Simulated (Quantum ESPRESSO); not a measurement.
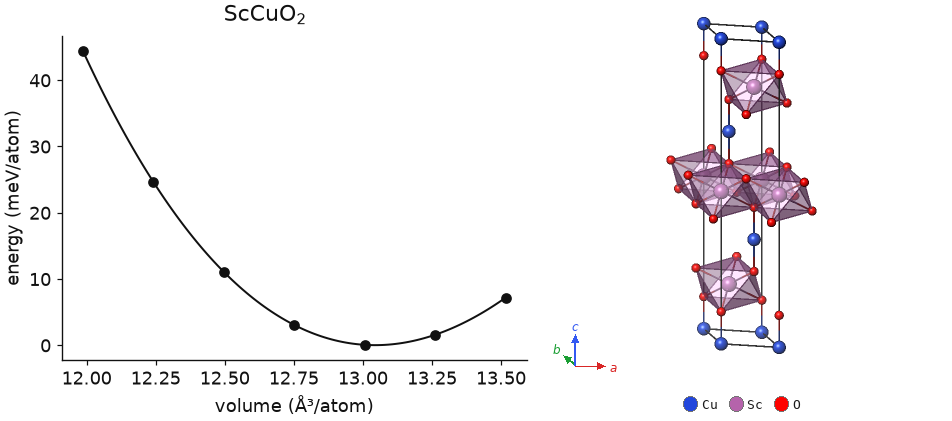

The figure shows the energy against volume for ScCuO₂, space group R-3m (No. 166). The conventional cell is drawn beside the plot.

Starting cell:
```cif
data_structure
_symmetry_space_group_name_H-M 'P 1'
_symmetry_Int_Tables_number 1
_cell_length_a 5.9912
_cell_length_b 5.9912
_cell_length_c 5.9912
_cell_angle_alpha 31.132
_cell_angle_beta 31.132
_cell_angle_gamma 31.132
_cell_volume 51.01
loop_
_atom_site_label
_atom_site_type_symbol
_atom_site_fract_x
_atom_site_fract_y
_atom_site_fract_z
_atom_site_occupancy
Cu1 Cu 0.00000 0.00000 0.00000 1
Sc1 Sc 0.50000 0.50000 0.50000 1
O1 O 0.89480 0.89480 0.89480 1
O2 O 0.10520 0.10520 0.10520 1
```

Calculation (Quantum ESPRESSO 7.5): plane-wave DFT, no spin polarisation; energies at scaled volumes of the given cell, shape and fractions fixed, counted from the fit's minimum, third-order Birch-Murnaghan fit. Level: PBE.

- k mesh: 10×10×10
- occupations: Fermi–Dirac
- smearing width: 0.05 eV
- potentials: SSSP 1.3 efficiency PBE
- wave cutoff: 816.3 eV
- density cutoff: 5987 eV

From this curve and the settings, what does the calculation give for the pressure at the same points?

The pressure falls from 14.24 GPa at volume 11.99 Å³/atom to −4.94 GPa at 13.52 Å³/atom, and changes sign near 13.02 Å³/atom.

| volume (Å³/atom) | pressure (GPa) |
| --- | --- |
| 11.99 | 14.24 |
| 12.24 | 10.15 |
| 12.50 | 6.47 |
| 12.75 | 3.15 |
| 13.01 | 0.17 |
| 13.26 | −2.52 |
| 13.52 | −4.94 |

Note: the atomic fractions, and in a volume scan the shape, are frozen while scaling, which makes layered, chain and framework solids too stiff.

Run time: the PBE equation of state behind this (4 atoms in its input) took 19 min of wall time on 2 MPI ranks of Arm Neoverse V2. The command was `OMP_NUM_THREADS=1 mpirun -n 2 pw.x -nk 2 -in pw.in > pw.out`. The host was shared with other jobs, which can slow a run.
